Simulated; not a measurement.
# What a change does: single-point calculation on CuO

System: CuO (8 atoms in the cell).
Method of run 1: DFT, PBEsol, plane waves, PAW, Ueff = 4 eV on Cu d, no spin polarisation.

The structure derives from a Materials Project entry. Text and figures count atoms from 1; the logs count them from 0 in places.

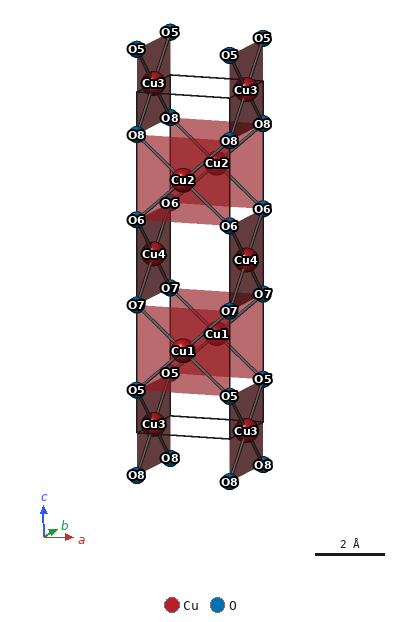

Fig. 1: The input geometry (polyhedral view of the cell of the calculation, seen slightly off an axis; polyhedra are completed across the faces of the cell; atoms are numbered from 1 in the order of the input). An atom can appear more than once, as a periodic image.

**The input, run 1**
```yaml
crystal:
  lattice:
    - [-2.894016196, 0.0154640942, 0.003974174]
    - [-0.0238068146, -2.8939275686, 0.0039498795]
    - [0.0206935732, 0.0204716561, 10.1847782917]
  atoms:
    - { symbol: Cu, position: [0.5, 1.0, 0.25] }
    - { symbol: Cu, position: [0.5, 1.0, 0.75] }
    - { symbol: Cu, position: [1.0, 0.5, 0.0] }
    - { symbol: Cu, position: [1.0, 0.5, 0.5] }
    - { symbol: O, position: [0.9997442478, 0.0002613121, 0.1250001853] }
    - { symbol: O, position: [0.9997442478, 0.0002613121, 0.6250001853] }
    - { symbol: O, position: [0.0002557522, 0.9997386879, 0.3749998147] }
    - { symbol: O, position: [0.0002557522, 0.9997386879, 0.8749998147] }
basis:
  ecutwfc: 420
  precision: f64
kpoints:
  mp_grid: { grid: [16, 16, 5] }
hamiltonian:
  xc: pbesol
  hubbard: { sites: [{ species: Cu, l: d, u_eff: 4.0 }], double_counting: fll }
scf:
  occupations: { method: gaussian, width: 0.15 }
  eigensolver: { kind: davidson }
output:
  forces: true
  eigenvalues: true
  stress: true
```

Launched with:
```bash
dft run input.yaml --threads 2 --pin off --max-ram 5120MiB --backend cpu --events-out ev --progress --plain --runs-dir out
```

Hardware: 2 threads of Intel Xeon @ 2.70GHz, 189 GiB of memory available, shared host.

**Output, shortened to warnings, some set-up lines, iterations and results (run 1)**
```
Warning: 4 symmetry operations that the atoms keep within the bar at which the run's group was sought (crystal.symmetry.tolerance 1.0e-5, or twice it) were not taken beside the 4 unitary ones that the detection took (of a slab, those that keep its plane). If the more symmetric cell is meant, write the vectors of crystal.lattice to more decimals, or, with the positions in fractional coordinates, …
Basis set: ecut = 420 eV, 1655 PW (Γ), exchange–correlation on 40×40×144 points (8 copies of the dense FFT grid, shifted against one another)
Symmetry: 4 space group operations
k-points: 642 of 1280
Initial density: superposition of atomic densities (chi_scale 0.1, normalization cell, long waves of neutral atoms under a Hubbard term (reshape's long-wave potential 0.00 eV rms, cloud 1.98 Å wide))
[...]
SCF iter   1: F=—  HF=-28588.876970 eV  |F-HF|=—  |Δ(HF+E_count)|=         —  Δρ=7.07e-2  dr2=2.64e0  ethr=2.75e-3  ⟨swp⟩=5.8  Hψ=191331  notcnv=0
SCF iter   2: F=—  HF=-28589.173244 eV  |F-HF|=—  |Δ(HF+E_count)|=   2.96e-1  Δρ=5.83e-2  dr2=1.21e0  ethr=2.64e-3  ⟨swp⟩=3.6  Hψ=99795  notcnv=0  defer=79
SCF iter   3: F=—  HF=-28589.298540 eV  |F-HF|=—  |Δ(HF+E_count)|=   1.25e-1  Δρ=1.84e-2  dr2=7.35e-2  ethr=7.37e-5  ⟨swp⟩=2.0  Hψ=166766  notcnv=0  defer=9
SCF iter   4: F=—  HF=-28589.524926 eV  |F-HF|=—  |Δ(HF+E_count)|=   2.26e-1  Δρ=2.25e-2  dr2=2.44e-1  ethr=7.35e-5  ⟨swp⟩=3.2  Hψ=104631  notcnv=0  defer=10
SCF iter   5: F=—  HF=-28589.483361 eV  |F-HF|=—  |Δ(HF+E_count)|=   4.16e-2  Δρ=2.14e-3  dr2=2.71e-3  ethr=7.35e-5  ⟨swp⟩=3.8  Hψ=96080  notcnv=0  defer=7
SCF iter   6: F=—  HF=-28589.486654 eV  |F-HF|=—  |Δ(HF+E_count)|=   3.29e-3  Δρ=1.55e-3  dr2=1.27e-3  ethr=2.71e-6  ⟨swp⟩=4.0  Hψ=94791  notcnv=0  defer=1
SCF iter   7: F=—  HF=-28589.487743 eV  |F-HF|=—  |Δ(HF+E_count)|=   1.09e-3  Δρ=3.73e-3  dr2=8.50e-3  ethr=1.27e-6  ⟨swp⟩=3.9  Hψ=101223  notcnv=0  defer=1  recentre
SCF iter   8: F=—  HF=-28589.486979 eV  |F-HF|=—  |Δ(HF+E_count)|=   7.64e-4  Δρ=4.62e-4  dr2=1.46e-4  ethr=1.27e-6  ⟨swp⟩=3.2  Hψ=89566  notcnv=0  defer=2
SCF iter   9: F=—  HF=-28589.487025 eV  |F-HF|=—  |Δ(HF+E_count)|=   4.66e-5  Δρ=2.18e-4  dr2=3.27e-5  ethr=1.46e-7  ⟨swp⟩=2.1  Hψ=71305  notcnv=0  defer=1
SCF iter  10: F=—  HF=-28589.487026 eV  |F-HF|=—  |Δ(HF+E_count)|=   1.26e-6  Δρ=7.57e-5  dr2=3.81e-6  ethr=3.27e-8  ⟨swp⟩=3.0  Hψ=77333  notcnv=0  defer=1
SCF iter  11: F=—  HF=-28589.487027 eV  |F-HF|=—  |Δ(HF+E_count)|=   7.14e-8  Δρ=5.34e-5  dr2=1.90e-6  ethr=3.81e-9  ⟨swp⟩=2.8  Hψ=72326  notcnv=0
SCF iter  12: F=-28589.487026 eV  HF=-28589.487026 eV  |F-HF|=1.29e-7  |Δ(HF+E_count)|=   1.36e-7  Δρ=1.12e-5  dr2=8.64e-8  ethr=1.90e-9  ⟨swp⟩=2.0  Hψ=71180  notcnv=0
SCF 1 converged in 12 iterations: F = -28589.487026 eV  dr2 = 8.64e-8
  Residual-converged pass: ⟨swp⟩=3.0  Hψ=102766  notcnv=0  max |occ|·‖R‖ = 6.6e-6 eV (tolerance 6.7e-6 eV)  dr2=7.95e-8  dr2_onsite=5.42e-8  max |Δocc| = 4.4e-10
SCF converged after 12 iterations
Free energy (F): -28589.487026 eV
Harris-Foulkes:  -28589.487026 eV  (|F-HF|=1.29e-7)
Internal energy: -28589.442539 eV  (E = F + TS)
E sigma→0 (E₀):  -28589.464783 eV
Entropy (-TS):   -0.044487 eV (-5.561 meV/atom)
Fermi energy:    11.005928 eV
--- Per-component energies (eV) ---
  E_band       = -1851.565214
  E_kinetic    = 1886.992820
  E_local      = -20067.339126  (includes V_loc(G=0)·N_el)
  E_nonlocal   = 1775.634258
  E_hartree    = 8698.044950
  E_xc         = -640.882014
  E_vxc        = -826.872400  (∫ρ·V_xc dr)
  E_hubbard    = 3.406795  (on-site DFT+U / exact-exchange correction)
  E_vhub       = -69.066717  (the Hubbard potential's part of the band-sum identity)
  E_paw        = -7118.476880  (= ΣΔE_a)
  E_vpaw       = -1947.022811  (= ΣTr[D̂ρ^β])
  E_aug_tail   = 0.010828  (compensation charges beyond the density's cutoff)
  E_ewald      = -13127.800131
  E_core_change = 0.965960  (= ΣΔE_core)
  E_smearing   = -0.044487  (= −TS)
  E_closure    = 0.000000  (closes the sum)
  Σ components = -28589.487026   (vs F -28589.487026, Δ=0.00e0)
--- Forces (eV/Å), atoms counted from 1 ---
  atom   1  Cu     0.00000000     0.00000000     0.00000000
  atom   2  Cu     0.00000000     0.00000000     0.00000000
  atom   3  Cu     0.00000000     0.00000000     0.00000000
  atom   4  Cu     0.00000000     0.00000000     0.00000000
  atom   5  O      0.00017915    -0.00018573    -0.00025124
  atom   6  O      0.00017915    -0.00018573    -0.00025124
  atom   7  O     -0.00017915     0.00018573     0.00025124
  atom   8  O     -0.00017915     0.00018573     0.00025124
  max |Σ_I F_I| component: 2.71e-20 eV/Å
--- Stress (GPa, compression-positive) ---
        1.819765      -0.007527      -0.001669
       -0.007528       1.818428      -0.001702
       -0.001669      -0.001702       2.683940
  P = ⅓ Tr σ = 2.1074 GPa (21.074 kbar)
Occupation matrices written to [file]
```

For run 2 the input was changed thus:
```diff
-  precision: f64
-  hubbard: { sites: [{ species: Cu, l: d, u_eff: 4.0 }], double_counting: fll }
-  eigensolver: { kind: davidson }
```

Predict how the results change.

The total energies belong to different models, so their difference says nothing on which is more stable or more accurate. The pressure goes from 2.11 to 0.01 GPa. The SCF takes 8 iterations against 12. On the same kind of shared host run 2 took about 0.41 times as long. The two runs start from different initial densities, which also moves the count.

**Output, shortened to warnings, some set-up lines, iterations and results (run 2)**
```
Warning: 4 symmetry operations that the atoms keep within the bar at which the run's group was sought (crystal.symmetry.tolerance 1.0e-5, or twice it) were not taken beside the 4 unitary ones that the detection took (of a slab, those that keep its plane). If the more symmetric cell is meant, write the vectors of crystal.lattice to more decimals, or, with the positions in fractional coordinates, …
Basis set: ecut = 420 eV, 1655 PW (Γ), exchange–correlation on 40×40×144 points (8 copies of the dense FFT grid, shifted against one another)
Symmetry: 4 space group operations
k-points: 642 of 1280
Initial density: superposition of atomic densities (neutral atoms: chi_scale 0, normalization atom), corrected by the library's trained network
[...]
SCF iter   1: F=—  HF=-28593.203104 eV  |F-HF|=—  |Δ(HF+E_count)|=         —  Δρ=1.92e-2  dr2=2.13e-1  ethr=1.77e-3  ⟨swp⟩=5.6  Hψ=136082  notcnv=0  defer=411
SCF iter   2: F=—  HF=-28593.264162 eV  |F-HF|=—  |Δ(HF+E_count)|=   6.11e-2  Δρ=2.87e-2  dr2=3.65e-1  ethr=2.13e-4  ⟨swp⟩=2.0  Hψ=80418  notcnv=0  defer=2399  recentre
SCF iter   3: F=—  HF=-28593.139527 eV  |F-HF|=—  |Δ(HF+E_count)|=   1.25e-1  Δρ=3.71e-3  dr2=9.96e-3  ethr=2.13e-4  ⟨swp⟩=2.0  Hψ=69674  notcnv=0  defer=2399
SCF iter   4: F=—  HF=-28593.137284 eV  |F-HF|=—  |Δ(HF+E_count)|=   2.24e-3  Δρ=1.89e-3  dr2=2.07e-3  ethr=9.96e-6  ⟨swp⟩=2.0  Hψ=59810  notcnv=0  defer=2085
SCF iter   5: F=—  HF=-28593.136954 eV  |F-HF|=—  |Δ(HF+E_count)|=   3.30e-4  Δρ=4.36e-4  dr2=1.03e-4  ethr=2.07e-6  ⟨swp⟩=2.7  Hψ=53638  notcnv=0  defer=2085
SCF iter   6: F=—  HF=-28593.136936 eV  |F-HF|=—  |Δ(HF+E_count)|=   1.86e-5  Δρ=2.55e-5  dr2=3.26e-7  ethr=1.03e-7  ⟨swp⟩=2.0  Hψ=47816  notcnv=0  defer=2085
SCF iter   7: F=—  HF=-28593.136712 eV  |F-HF|=—  |Δ(HF+E_count)|=   2.23e-4  Δρ=5.18e-6  dr2=1.20e-8  ethr=1.00e-10  ⟨swp⟩=8.9  Hψ=164575  notcnv=0
SCF iter   8: F=-28593.136712 eV  HF=-28593.136712 eV  |F-HF|=8.20e-9  |Δ(HF+E_count)|=   1.09e-9  Δρ=3.59e-6  dr2=6.87e-9  ethr=1.20e-11  ⟨swp⟩=1.4  Hψ=108328  notcnv=0
SCF 1 converged in 8 iterations: F = -28593.136712 eV  dr2 = 6.87e-9
SCF converged after 8 iterations
Free energy (F): -28593.136712 eV
Harris-Foulkes:  -28593.136712 eV  (|F-HF|=8.20e-9)
Internal energy: -28593.087127 eV  (E = F + TS)
E sigma→0 (E₀):  -28593.111920 eV
Entropy (-TS):   -0.049585 eV (-6.198 meV/atom)
Fermi energy:    11.441411 eV
--- Per-component energies (eV) ---
  E_band       = -1808.276216
  E_kinetic    = 1884.181143
  E_local      = -20023.933621  (includes V_loc(G=0)·N_el)
  E_nonlocal   = 1759.204030
  E_hartree    = 8660.394931
  E_xc         = -641.902513
  E_vxc        = -828.219985  (∫ρ·V_xc dr)
  E_paw        = -7104.207797  (= ΣΔE_a)
  E_vpaw       = -1920.307207  (= ΣTr[D̂ρ^β])
  E_aug_tail   = 0.010871  (compensation charges beyond the density's cutoff)
  E_ewald      = -13127.800131
  E_core_change = 0.965960  (= ΣΔE_core)
  E_smearing   = -0.049585  (= −TS)
  E_closure    = 0.000000  (closes the sum)
  Σ components = -28593.136712   (vs F -28593.136712, Δ=0.00e0)
--- Forces (eV/Å), atoms counted from 1 ---
  atom   1  Cu     0.00000000     0.00000000     0.00000000
  atom   2  Cu     0.00000000     0.00000000     0.00000000
  atom   3  Cu     0.00000000     0.00000000     0.00000000
  atom   4  Cu     0.00000000     0.00000000     0.00000000
  atom   5  O     -0.00019079     0.00019806    -0.00003945
  atom   6  O     -0.00019079     0.00019806    -0.00003945
  atom   7  O      0.00019079    -0.00019806     0.00003945
  atom   8  O      0.00019079    -0.00019806     0.00003945
  max |Σ_I F_I| component: 5.42e-20 eV/Å
--- Stress (GPa, compression-positive) ---
        0.006795      -0.019356      -0.005333
       -0.019356       0.008222      -0.005369
       -0.005333      -0.005369       0.001763
  P = ⅓ Tr σ = 0.0056 GPa (0.056 kbar)
```

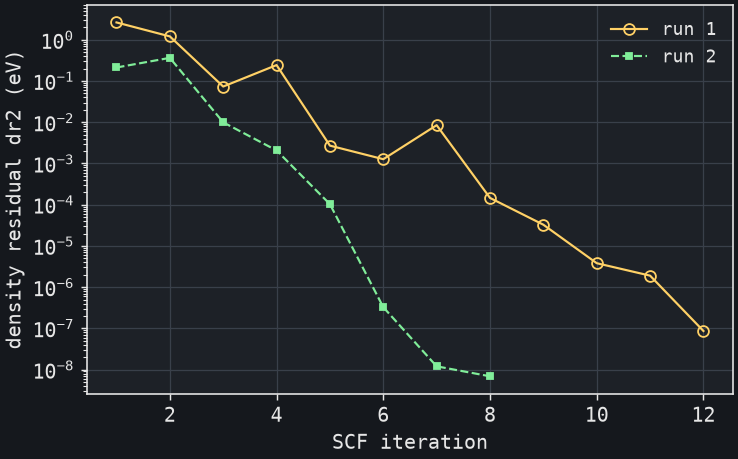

Fig. 2: Convergence of the two runs: density residual dr2 against the SCF iteration. Run 1 takes 12 iterations in all, and run 2 takes 8.

**The two runs side by side**

| quantity | run 1 | run 2 |
| --- | --- | --- |
| outcome | converged | converged |
| free energy per atom (eV) | −3573.6859 | −3574.1421 |
| energy per atom, smearing taken to zero (eV) | −3573.6831 | −3574.1390 |
| gap on the mesh (eV) | 0.00 | 0.00 |
| pressure (GPa) | 2.11 | 0.01 |
| largest force (eV/Å) | 0.000 | 0.000 |
| SCF iterations | 12 | 8 |
| irreducible k-points | 642 | 642 |
| plane waves at Γ | 1655 | 1655 |
| wall time (shared host) | 3.3 min | 81 s |

For both runs: Warnings: near-symmetries of the structure were not used. The run has no spin polarisation, so a magnetic state may lie lower.
